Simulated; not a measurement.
# Density-of-states calculation, with input and output: EuIn$_{2}$Au (part 2 of 3)

Continued. System: EuIn$_{2}$Au (disordered cell, 16 atoms in the cell). Method: DFT PBE, scalar-relativistic, plane waves, PAW, spin-polarised; cutoff 420 eV, 2×2×2 k-mesh, Gaussian smearing of 0.05 eV, collinear spins. The structure derives from an entry of the Crystallography Open Database. It belongs to a series of runs on one base structure; here: the glass on a finer mesh.

Geometry of the input (Å; fractional positions):
```
7.6672  0.0000  0.0000
0.0000  7.6672  0.0000
0.0000  0.0000  7.6672
Au 0.2779  0.6249  0.9546
Au 0.1267  0.9409  0.0340
Au 0.6929  0.2821  0.9218
Au 0.4469  0.1434  0.3372
Eu 1.0133  0.6002  0.6660
Eu 0.3844  0.9461  0.7146
Eu 0.4751  0.4235  0.6260
Eu 0.0468  0.1654  0.3716
In 0.9474  0.4945  0.1156
In 0.2788  0.2607  0.9898
In 0.5479  0.4744  0.2084
In 0.2895  0.7670  0.3301
In 0.7640  0.9839  0.1116
In 0.8920  0.0458  0.7377
In 0.6694  0.6890  0.9039
In 0.7023  0.7790  0.4302
```

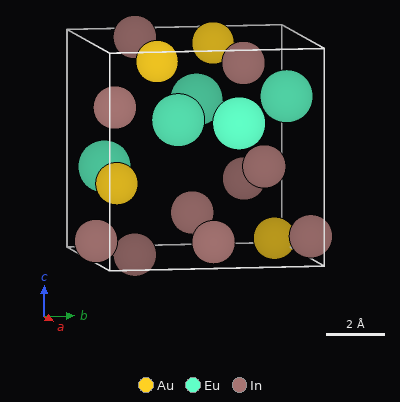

**Figure 1.** The structure as given in the input (spheres-only view of the cell of the calculation, seen slightly off an axis). An atom can appear more than once, as a periodic image.

Output, continued:
```
--- Band table (eV; the first three rows and the last of 16) ---
  k-point 0 ↑: bands = ["-94.8213", "-94.7496", "-94.7230", "-94.5465", "-46.2809", "-46.2513", "-46.2380", "-46.2151", "-46.1861", "-46.1750", "-46.1362", "-46.1208", "-46.0992", "-46.0045", "-45.9578", "-45.9336", "-30.4696", "-30.3879", "-30.3567", "-30.3247", "-9.3330", "-9.3119", "-9.2508", "-9.2407", "-9.2086", "-9.1733", "-9.1689", "-9.1392", "-9.1147", "-9.1063", "-9.0893", "-9.0044", "-3.6852", "-3.6129", "-3.5867", "-3.5762", "-3.5735", "-3.5305", "-3.5281", "-3.5104",
      "-3.4892", "-3.4796", "-3.4690", "-3.4577", "-3.4530", "-3.4345", "-3.4220", "-3.4150", "-3.4049", "-3.3898", "-3.3861", "-3.3697", "-3.3682", "-3.3505", "-3.3413", "-3.3342", "-3.3313", "-3.3083", "-3.2840", "-3.2687", "-3.2627", "-3.2579", "-3.2449", "-3.2354", "-3.2043", "-3.1892", "-3.1773", "-3.1567", "-3.1390", "-3.1295", "-3.0903", "-3.0210", "2.4404", "4.3097", "4.6199", "4.8180", "5.3157", "5.5337", "5.6561", "5.9320",
      "5.9522", "6.1528", "6.2183", "6.4296", "6.4671", "6.5535", "6.5660", "6.6293", "6.6622", "6.7797", "6.8080", "6.8416", "6.9329", "6.9744", "7.0641", "7.1239", "7.1652", "7.3160", "7.5366", "7.7702", "8.2013", "8.3061", "8.5045", "8.9506", "9.3136", "9.4317", "9.5779", "9.9351", "10.1112", "10.2849", "10.6065", "10.6370", "10.6435", "10.6456", "10.6597", "10.6655", "10.6703", "10.6819", "10.6841", "10.6915",
      "10.6972", "10.7028", "10.7103", "10.7151", "10.7227", "10.7248", "10.7300", "10.7344", "10.7377", "10.7420", "10.7442", "10.7509", "10.7514", "10.7595", "10.7743", "10.7842", "10.7924", "10.8131", "11.2523", "11.2855", "11.5147", "11.8531", "12.0318", "12.2729", "12.4465", "12.6640", "12.7843", "13.1059", "13.1828", "13.3285", "13.6156", "13.6308", "13.8275", "13.9093", "13.9495", "14.2467", "14.3762", "14.5548", "14.6587", "14.7854",
      "14.9131", "15.1508", "15.2763", "15.4544", "15.5487", "15.6259", "15.9668", "16.1715", "16.4978", "16.5507", "16.7871", "17.0543", "17.1519", "17.4417", "17.4844", "17.7106", "17.9102", "18.0020", "18.1995", "18.2610", "18.3799", "18.6781", "18.8662", "19.0361", "19.2661", "19.3493", "19.4950", "19.7112", "19.8204", "20.0238", "20.0498", "20.2178", "20.3707", "20.5181", "20.5549", "20.7070", "20.8855", "21.0348", "21.2054", "21.4269",
      "21.6980", "21.9122", "22.0950", "22.1655", "22.2822", "22.5221", "22.6181", "23.0029", "23.0247", "23.2576", "23.4037", "23.5528", "23.6925", "23.8472", "24.0199", "24.2377", "24.5038", "24.6127", "24.9369", "25.3318", "25.4123", "25.5817", "25.6912", "25.9236", "25.9410", "26.0107", "26.1956", "26.3917", "26.4891", "26.6569", "26.6746", "26.7985", "27.0334", "27.1396", "27.3644", "27.5028"]
  k-point 1 ↑: bands = ["-94.8213", "-94.7496", "-94.7230", "-94.5465", "-46.2809", "-46.2513", "-46.2380", "-46.2151", "-46.1861", "-46.1750", "-46.1362", "-46.1208", "-46.0992", "-46.0045", "-45.9578", "-45.9336", "-30.4696", "-30.3879", "-30.3567", "-30.3247", "-9.3331", "-9.3113", "-9.2513", "-9.2407", "-9.2075", "-9.1734", "-9.1718", "-9.1379", "-9.1150", "-9.1068", "-9.0894", "-9.0043", "-3.6821", "-3.6158", "-3.5860", "-3.5704", "-3.5671", "-3.5309", "-3.5293", "-3.5080",
      "-3.4916", "-3.4782", "-3.4711", "-3.4614", "-3.4589", "-3.4373", "-3.4212", "-3.4155", "-3.3990", "-3.3928", "-3.3882", "-3.3761", "-3.3668", "-3.3567", "-3.3465", "-3.3275", "-3.3187", "-3.3042", "-3.2905", "-3.2712", "-3.2620", "-3.2606", "-3.2515", "-3.2315", "-3.2031", "-3.1909", "-3.1725", "-3.1588", "-3.1370", "-3.1268", "-3.0889", "-3.0193", "2.6774", "4.0387", "4.4507", "4.8674", "5.1971", "5.3339", "5.6777", "5.9311",
      "6.0992", "6.1673", "6.2549", "6.4172", "6.4455", "6.5365", "6.6234", "6.6548", "6.6852", "6.7388", "6.8101", "6.8682", "6.9292", "6.9453", "7.0784", "7.1524", "7.2230", "7.4265", "7.5846", "7.6544", "7.7647", "8.4412", "8.5673", "8.9076", "9.5322", "9.7666", "9.9842", "10.0352", "10.3413", "10.3937", "10.4826", "10.5907", "10.6356", "10.6505", "10.6519", "10.6650", "10.6718", "10.6748", "10.6841", "10.6900",
      "10.6972", "10.7000", "10.7090", "10.7137", "10.7198", "10.7247", "10.7265", "10.7344", "10.7382", "10.7463", "10.7487", "10.7617", "10.7656", "10.7727", "10.7753", "10.8026", "10.8799", "10.8874", "10.9311", "11.1968", "11.5159", "11.7461", "11.9078", "12.1520", "12.4176", "12.6056", "12.7451", "12.9584", "13.1318", "13.3173", "13.4084", "13.5090", "13.7347", "13.8141", "13.9242", "14.2689", "14.3406", "14.6405", "14.7378", "14.9737",
      "15.1564", "15.2720", "15.3436", "15.5597", "15.7391", "15.8121", "16.1575", "16.2665", "16.3190", "16.4160", "16.7365", "16.8947", "17.0493", "17.2381", "17.5235", "17.5626", "17.6716", "17.7684", "17.9166", "18.0986", "18.2550", "18.3102", "18.7162", "18.8994", "19.0983", "19.2643", "19.4883", "19.5988", "19.8868", "19.9357", "20.0525", "20.3568", "20.4225", "20.5559", "20.7753", "20.9924", "21.0696", "21.3059", "21.5251", "21.9249",
      "22.0009", "22.1720", "22.4575", "22.5730", "22.6564", "22.9802", "23.0160", "23.0901", "23.3395", "23.5742", "23.6611", "23.7504", "23.8735", "24.0221", "24.1350", "24.2204", "24.4209", "24.6049", "24.7310", "24.8530", "24.9879", "25.1348", "25.1763", "25.3051", "25.4326", "25.7945", "25.8551", "25.9977", "26.2129", "26.3321", "26.4714", "26.5140", "26.6496", "26.9169", "27.0522", "27.1668"]
  k-point 2 ↑: bands = ["-94.8213", "-94.7496", "-94.7230", "-94.5465", "-46.2808", "-46.2512", "-46.2380", "-46.2151", "-46.1861", "-46.1750", "-46.1362", "-46.1208", "-46.0992", "-46.0045", "-45.9578", "-45.9336", "-30.4695", "-30.3879", "-30.3561", "-30.3253", "-9.3328", "-9.3035", "-9.2490", "-9.2158", "-9.1894", "-9.1779", "-9.1729", "-9.1556", "-9.1192", "-9.0912", "-9.0874", "-9.0491", "-3.6820", "-3.6179", "-3.5874", "-3.5777", "-3.5705", "-3.5307", "-3.5274", "-3.5111",
      "-3.4876", "-3.4858", "-3.4691", "-3.4610", "-3.4505", "-3.4354", "-3.4208", "-3.4137", "-3.4043", "-3.3903", "-3.3862", "-3.3718", "-3.3674", "-3.3522", "-3.3451", "-3.3369", "-3.3245", "-3.3003", "-3.2825", "-3.2659", "-3.2610", "-3.2605", "-3.2513", "-3.2340", "-3.2053", "-3.1940", "-3.1771", "-3.1529", "-3.1406", "-3.1274", "-3.0892", "-3.0166", "2.9616", "3.3024", "4.8603", "4.9502", "5.3603", "5.4077", "5.5373", "5.8159",
      "6.0469", "6.0990", "6.2811", "6.2893", "6.4436", "6.5396", "6.6090", "6.6858", "6.7130", "6.7880", "6.8166", "6.8671", "6.9168", "7.0219", "7.0711", "7.1641", "7.2243", "7.3706", "7.5319", "7.6652", "7.9816", "8.0999", "8.3760", "9.4820", "9.6322", "9.8782", "10.0211", "10.1434", "10.2697", "10.4305", "10.6000", "10.6010", "10.6278", "10.6523", "10.6592", "10.6649", "10.6711", "10.6791", "10.6827", "10.6861",
      "10.6948", "10.7018", "10.7068", "10.7082", "10.7124", "10.7217", "10.7285", "10.7324", "10.7405", "10.7417", "10.7510", "10.7585", "10.7625", "10.7778", "10.7940", "10.7965", "10.8169", "10.8974", "11.0110", "11.1749", "11.5872", "11.6723", "11.8536", "12.3218", "12.3700", "12.5944", "12.9555", "13.0502", "13.1309", "13.3824", "13.4879", "13.6449", "13.7513", "13.8326", "13.8903", "14.0560", "14.1869", "14.2988", "14.5462", "14.6701",
      "14.8093", "14.9879", "15.0454", "15.4039", "15.6766", "15.7534", "15.8622", "15.9760", "16.2136", "16.4312", "16.5994", "16.8780", "17.0498", "17.0647", "17.2114", "17.3870", "17.5267", "17.8235", "17.9479", "18.2167", "18.4399", "18.7587", "18.8511", "19.1811", "19.3520", "19.4644", "19.6505", "19.9014", "20.1929", "20.3648", "20.4228", "20.6071", "20.7251", "20.8508", "21.0377", "21.3773", "21.5076", "21.6251", "21.7607", "21.8203",
      "21.9928", "22.1470", "22.3119", "22.5055", "22.5508", "22.9847", "23.0268", "23.1324", "23.2398", "23.4332", "23.5322", "23.7284", "23.7605", "23.9299", "24.1402", "24.1963", "24.3358", "24.3894", "24.5780", "24.7441", "24.8292", "24.9864", "25.0735", "25.2038", "25.2581", "25.4344", "25.7584", "25.8369", "26.0533", "26.2680", "26.4043", "26.4665", "26.6424", "26.8091", "26.9574", "27.0746"]
  k-point 7 ↓: bands = ["-94.8270", "-94.7521", "-94.7258", "-94.5485", "-46.2874", "-46.2581", "-46.2422", "-46.2230", "-46.1908", "-46.1800", "-46.1399", "-46.1238", "-46.1000", "-46.0046", "-45.9618", "-45.9386", "-27.3672", "-27.3031", "-27.2815", "-27.2520", "-7.0282", "-7.0037", "-6.9540", "-6.9382", "-6.9058", "-6.8984", "-6.8827", "-6.8629", "-6.8207", "-6.8028", "-6.7983", "-6.7374", "-3.6831", "-3.6219", "-3.5969", "-3.5707", "-3.5611", "-3.5381", "-3.5306", "-3.5011",
      "-3.4899", "-3.4753", "-3.4703", "-3.4637", "-3.4489", "-3.4411", "-3.4176", "-3.4144", "-3.4024", "-3.3910", "-3.3878", "-3.3729", "-3.3640", "-3.3565", "-3.3499", "-3.3326", "-3.3229", "-3.3026", "-3.2911", "-3.2691", "-3.2682", "-3.2556", "-3.2458", "-3.2378", "-3.2265", "-3.1956", "-3.1764", "-3.1535", "-3.1406", "-3.1266", "-3.0905", "-3.0147", "3.4102", "3.8120", "4.2546", "4.4234", "4.9992", "5.5412", "5.5696", "5.6339",
      "5.9593", "6.1669", "6.1834", "6.4787", "6.4880", "6.5234", "6.5824", "6.6444", "6.7133", "6.7590", "6.8502", "6.8766", "6.9299", "6.9758", "6.9908", "7.0844", "7.1448", "7.2781", "7.4159", "7.8888", "9.3237", "9.3921", "9.5096", "9.9381", "10.0905", "10.1380", "10.5524", "10.6609", "10.8716", "10.9104", "11.0361", "11.2782", "11.4117", "11.5782", "11.7512", "12.1340", "12.1911", "12.4326", "12.4759", "12.8621",
      "13.1409", "13.5076", "13.8043", "13.8928", "14.0263", "14.1629", "14.3295", "14.4221", "14.7372", "14.8210", "14.9253", "14.9698", "15.0959", "15.1302", "15.1384", "15.2301", "15.2520", "15.2565", "15.3022", "15.3213", "15.3373", "15.3539", "15.3580", "15.3744", "15.3827", "15.4064", "15.4097", "15.4194", "15.4266", "15.4399", "15.4471", "15.4594", "15.4705", "15.4838", "15.4941", "15.5178", "15.5357", "15.6254", "15.7020", "15.7182",
      "15.8116", "16.0449", "16.0892", "16.3134", "16.3578", "16.4535", "16.6904", "16.8197", "17.0483", "17.0933", "17.2343", "17.3507", "17.5153", "17.7055", "17.8244", "17.8632", "18.2480", "18.4602", "18.7385", "18.8441", "19.1165", "19.2441", "19.5462", "19.7666", "19.8385", "20.0142", "20.2831", "20.3847", "20.5502", "20.7019", "20.8225", "20.9935", "21.1586", "21.3279", "21.4983", "21.7389", "21.8298", "22.1569", "22.2704", "22.3892",
      "22.5289", "22.5549", "22.6502", "22.8461", "22.9684", "23.1255", "23.3115", "23.4960", "23.6454", "23.7498", "23.9323", "24.0208", "24.1819", "24.2710", "24.4838", "24.7773", "24.9180", "24.9398", "25.1197", "25.3590", "25.4269", "25.5370", "25.7081", "25.8387", "25.9234", "26.0202", "26.1786", "26.2670", "26.3874", "26.5568", "26.6934", "26.7133", "26.9369", "26.9901", "27.0646", "27.1608"]
--- Löwdin populations: 16 sites ---
  site symbol       q [e]    m [muB]
     0     Au     18.5109    -0.0209
     1     Au     18.4866    -0.0124
     2     Au     18.4747    -0.0118
     3     Au     18.5739    -0.0188
     4     Eu     16.8137     7.1317
     5     Eu     16.9728     7.0464
     6     Eu     16.9762     7.0752
     7     Eu     16.9346     7.1161
     8     In     13.1843    -0.0278
     9     In     13.2737    -0.0136
    10     In     13.2375    -0.0247
    11     In     13.2382     0.0016
    12     In     13.2508    -0.0194
    13     In     13.2488    -0.0035
    14     In     13.2202    -0.0403
    15     In     13.0653     0.0063
  spilling = 0.002169 (of n_electrons = 248.000000)
```

Cost: the PBE single point behind this (16 atoms in its input) took 54 s (wall time) on 8 threads of Arm Neoverse V2, with a peak memory of 3.8 GiB. Launch command: `dft run input.yaml --threads 8 --pin off --max-ram 14336MiB --backend cpu --events-out ev --progress --plain --runs-dir out`. The host was shared, so the time is rough. The program was a development build.
